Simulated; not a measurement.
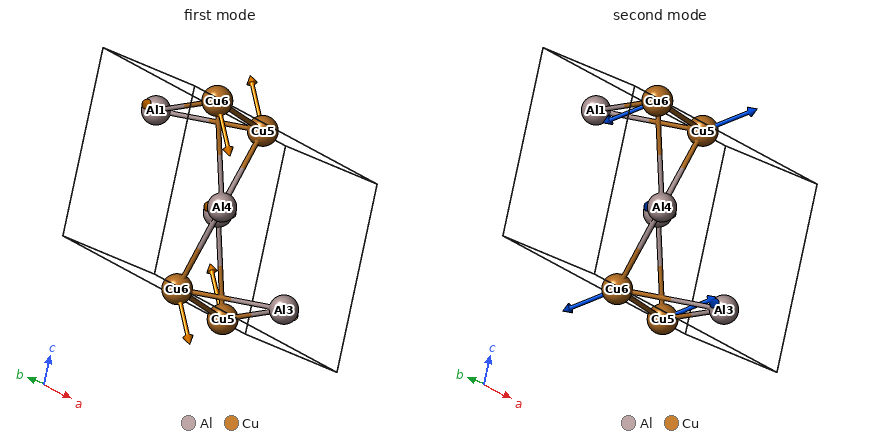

The system is Al2Cu (I4/mcm, No. 140; 6 atoms in the cell); the picture shows the reference structure; its two panels give the patterns of the first and the second mode as arrows. The energy is mapped over two normal modes frozen in (zone-centre modes of the 6-atom cell of this scan). The first coordinate is: amplitude of mode 4 (149 cm⁻¹), largest displacement; the second: amplitude of mode 5 (149 cm⁻¹), largest displacement. Nothing is relaxed (the cell and all other modes fixed). Grid: 11 × 11 points; 21 points were computed and 100 follow by symmetry. Points are written as (first, second). All energies are given in meV per cell relative to the lowest grid point. Theory: DFT LDA, scalar-relativistic, plane waves, PAW. Settings: cutoff 520 eV, k-mesh 10×10×10, gaussian smearing 0.15 eV, no spin polarisation.

Its coordinates:

```xyz
6
Lattice="-2.9668 2.9668 2.3918 2.9668 -2.9668 2.3918 2.9668 2.9668 -2.3918" Properties=species:S:1:pos:R:3 pbc="T T T"
Al    3.9135    0.9467    0.0000
Al    2.0200    0.9467    2.3918
Al   -0.9467    2.0200    2.3918
Al    0.9467    2.0200    0.0000
Cu    0.0000    0.0000    3.5877
Cu    0.0000    0.0000    1.1959
```

The input of one point:

```yaml
crystal:
  lattice:
    - [-2.9667541119, 2.9667541119, 2.3917784768]
    - [2.9667541119, -2.9667541119, 2.3917784768]
    - [2.9667541119, 2.9667541119, -2.3917784768]
  atoms:
    - { symbol: Al, position: [0.1595538967, 0.6595538967, 0.8191077933] }
    - { symbol: Al, position: [0.6595538967, 0.8404461033, 0.5] }
    - { symbol: Al, position: [0.8404461033, 0.3404461033, 0.1808922067] }
    - { symbol: Al, position: [0.3404461033, 0.1595538967, 0.5] }
    - { symbol: Cu, position: [0.75, 0.75, 0.0] }
    - { symbol: Cu, position: [0.25, 0.25, 0.0] }
basis:
  ecutwfc: 520.0
kpoints:
  mp_grid: { grid: [10, 10, 10] }
hamiltonian:
  xc: lda
  pseudopotentials: { kind: paw, paw: { folder: soft_1 } }
scf:
  occupations: { method: gaussian, width: 0.15 }
output:
  forces: true
  stress: true
  eigenvalues: true
  write_density: true
  write_potential: true
  elf: true
  volumetric_format: npy
```

Range: amplitude of mode 4 (149 cm⁻¹), largest displacement from −0.126 to 0.126 Å; amplitude of mode 5 (149 cm⁻¹), largest displacement from −0.126 to 0.126 Å.

### Predict the map.

The lowest grid point is at (0.000 Å, 0.000 Å). No other kind of well shows on this grid. The highest grid point, (−0.126 Å, −0.126 Å), lies 181 meV above the lowest.

```
second ↓, first →  −0.126  −0.101  −0.076  −0.050  −0.025  0.000  0.025  0.050  0.076  0.101  0.126
            0.126     181     148     123     105      94     90     94    105    123    148    181
            0.101     148     115      90      72      61     58     61     72     90    115    148
            0.076     123      90      65      47      36     32     36     47     65     90    123
            0.050     105      72      47      29      18     14     18     29     47     72    105
            0.025      94      61      36      18       7      4      7     18     36     61     94
            0.000      90      58      32      14       4      0      4     14     32     58     90
           −0.025      94      61      36      18       7      4      7     18     36     61     94
           −0.050     105      72      47      29      18     14     18     29     47     72    105
           −0.076     123      90      65      47      36     32     36     47     65     90    123
           −0.101     148     115      90      72      61     58     61     72     90    115    148
           −0.126     181     148     123     105      94     90     94    105    123    148    181
```

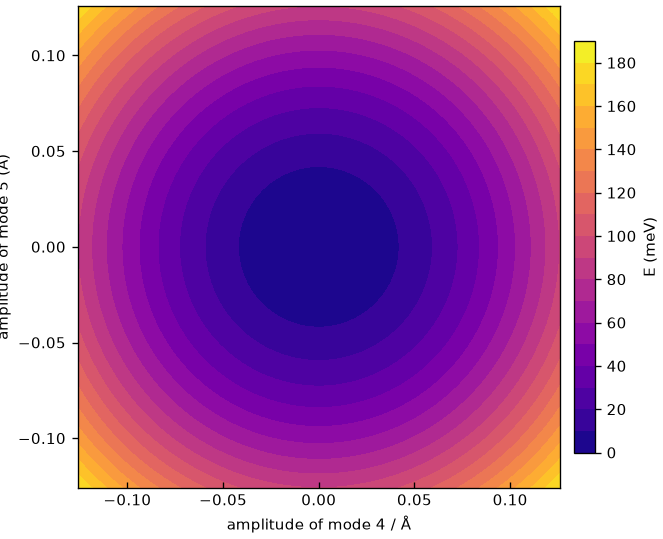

In the figure: filled contours. Between grid points the surface is interpolated.

Time for the 21 points that were run: 3.7 min on 4 threads of Intel(R) Xeon(R) 6975P-C (Granite Rapids) (shared host).
